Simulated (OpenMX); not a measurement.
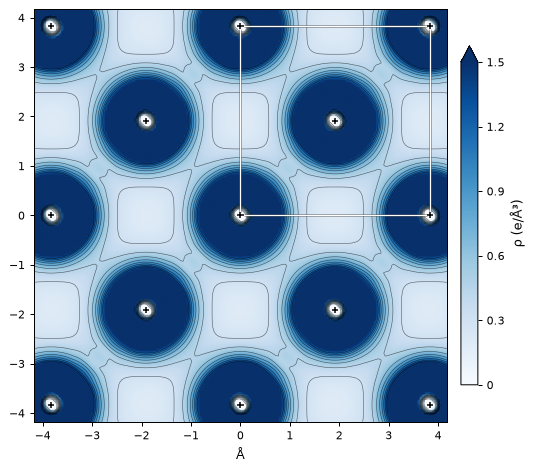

The valence pseudo-density on a plane through atoms (crosses mark nuclei in the plane).

Computed with Kohn-Sham DFT of a periodic cell, LDA, OpenMX 2013 LDA set in OpenMX 3.8.5.

Candidates:
A. WS, a = 3.44 Å, b = 3.44 Å, c = 3.44 Å, α = 90.00°, β = 90.00°, γ = 90.00°. Space group Pm-3m; a cell that goes back to a database of computed crystals (as listed there, or changed since), not necessarily the ambient phase; a generated structure, not necessarily the stable one; computed pressure about −42 GPa in this cell.
B. Ir, a = 3.83 Å, b = 3.83 Å, c = 3.83 Å, α = 90.00°, β = 90.00°, γ = 90.00°. Space group Fm-3m; computed pressure about −3 GPa in this cell.

Question: Which system is this?

Answer: Candidate B: Ir on the (010) plane of the conventional cell, which holds Ir. Ir–Ir (2.71 Å): ρ is about 0.5 e/Å³ halfway.

Cost: of two timed runs behind this (LDA band structure), the shorter needed 68 s of wall time and the longer 1.7 min, on one thread of AMD EPYC 9R45 (Zen 5) or Arm Neoverse V2. Launch command of the longer: `openmx Ir.dat -nt 1 > Ir.std`. The hosts were shared, so the times are rough.
